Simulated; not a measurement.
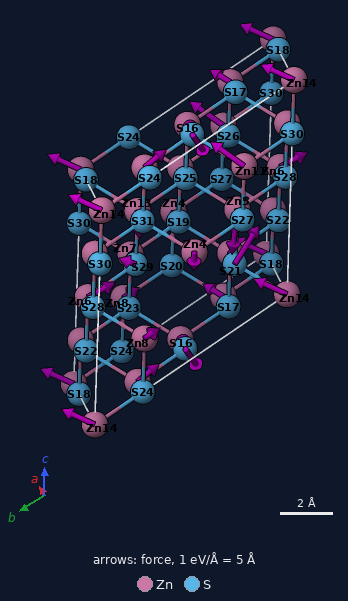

Starting geometry of a defect cell of composition Zn15S16 with the computed forces as purple arrows. Style: ball-and-stick. Shown: the cell of the calculation, from a free direction.

Computed with DFT PBE, scalar-relativistic, plane waves, PAW.

Input
```yaml
crystal:
  lattice:
    - [5.4423574058, 5.4423574058, -5.4423574058]
    - [-5.4423574058, -5.4423574058, -5.4423574058]
    - [-5.4423574058, 5.4423574058, 5.4423574058]
  atoms:
    - { symbol: Zn, position: [0.5, 0.25, 0.25] }
    - { symbol: Zn, position: [0.75, 0.0, 0.25] }
    - { symbol: Zn, position: [0.75, 0.5, 0.75] }
    - { symbol: Zn, position: [0.0, 0.5, 0.5] }
    - { symbol: Zn, position: [0.25, 0.25, 0.5] }
    - { symbol: Zn, position: [0.5, 0.0, 0.5] }
    - { symbol: Zn, position: [0.75, 0.75, 0.5] }
    - { symbol: Zn, position: [1.0, 0.75, 0.25] }
    - { symbol: Zn, position: [0.5, 0.5, 0.0] }
    - { symbol: Zn, position: [0.75, 0.25, 0.0] }
    - { symbol: Zn, position: [0.0, 0.25, 0.75] }
    - { symbol: Zn, position: [0.25, 1.0, 0.75] }
    - { symbol: Zn, position: [0.5, 0.75, 0.75] }
    - { symbol: Zn, position: [0.0, 0.0, 0.0] }
    - { symbol: Zn, position: [0.25, 0.75, 0.0] }
    - { symbol: S, position: [0.2483934387, 0.5022036093, 0.0032568946], spin: 0.5 }
    - { symbol: S, position: [0.5, 0.25, 0.0] }
    - { symbol: S, position: [0.75, 0.0, 0.0] }
    - { symbol: S, position: [0.75, 0.5, 0.5] }
    - { symbol: S, position: [-0.0055898513, 0.5005599886, 0.2503074618], spin: 0.5 }
    - { symbol: S, position: [0.24809723, 0.2537315526, 0.2476310045], spin: 0.5 }
    - { symbol: S, position: [0.5, 0.0, 0.25] }
    - { symbol: S, position: [0.75, 0.75, 0.25] }
    - { symbol: S, position: [0.0, 0.75, 0.0] }
    - { symbol: S, position: [0.5, 0.5, 0.75] }
    - { symbol: S, position: [0.75, 0.25, 0.75] }
    - { symbol: S, position: [0.0, 0.25, 0.5] }
    - { symbol: S, position: [0.25, 0.0, 0.5] }
    - { symbol: S, position: [0.5032747478, 0.7520469444, 0.5023779826], spin: 0.5 }
    - { symbol: S, position: [0.0, 0.0, 0.75] }
    - { symbol: S, position: [0.25, 0.75, 0.75] }
  host:
    lattice:
      - [0.0, 2.7211787029, 2.7211787029]
      - [2.7211787029, 0.0, 2.7211787029]
      - [2.7211787029, 2.7211787029, 0.0]
    atoms:
      - { symbol: Zn, position: [0.0, 0.0, 0.0] }
      - { symbol: S, position: [0.25, 0.25, 0.25] }
basis:
  ecutwfc: 420
  xc_grid: 2
kpoints:
  mp_grid: { grid: [2, 2, 2], shift: [0.5, 0.5, 0.5] }
hamiltonian:
  xc: pbe
scf:
  occupations: { method: gaussian, width: 0.02 }
  lower_state_search: "off"
output:
  forces: true
  stress: false
  eigenvalues: true
  populations: true
  charged_corrections:
    defect_position: [0.25, 0.5, 0.25]
    epsilon: [[9.3731, 0.0, 0.0], [0.0, 9.3731, 0.0], [0.0, 0.0, 9.3731]]
  write_density: true
  write_potential: true
  elf: true
  volumetric_format: npy
magnetization:
  spin_polarized: true
relax:
  adjacent_minimum: "off"
  f_tol: 0.03
  max_steps: 40
```

Run as
```bash
dft run input.yaml --threads 8 --pin off --max-ram 16384MiB --backend cpu --events-out ev --progress --plain --runs-dir out
```

Q: What follows when this structure is relaxed?

A: It isn't relaxed: the largest force vector, on Zn atoms, is 0.39 eV/Å. The atoms end up moving mostly along the starting forces (cosine between the two patterns 0.89). S21 moves most: 0.051 Å along [1 −3 2]. By element the largest moves are S 0.051 Å, Zn 0.043 Å. The cell stays as it was. Among the contacts that change: Zn5–S21 2.385 → 2.317 Å, Zn1–S21 2.379 → 2.318 Å, Zn11–S16 2.369 → 2.318 Å, Zn14–S21 2.355 → 2.318 Å. After 2 accepted moves (3 points after the start) the energy has fallen by 80.3 meV per cell of the calculation. Largest force component: 0.34 eV/Å at the start, 0.01 eV/Å at the end. 1 step only repeated the SCF at the same geometry.

Cost: the PBE relaxation behind this (31 atoms in its input) needed 2.4 min of wall time on 8 threads of Arm Neoverse V1, with a peak memory of 3.8 GiB. The machine was shared, and the program was a development build.
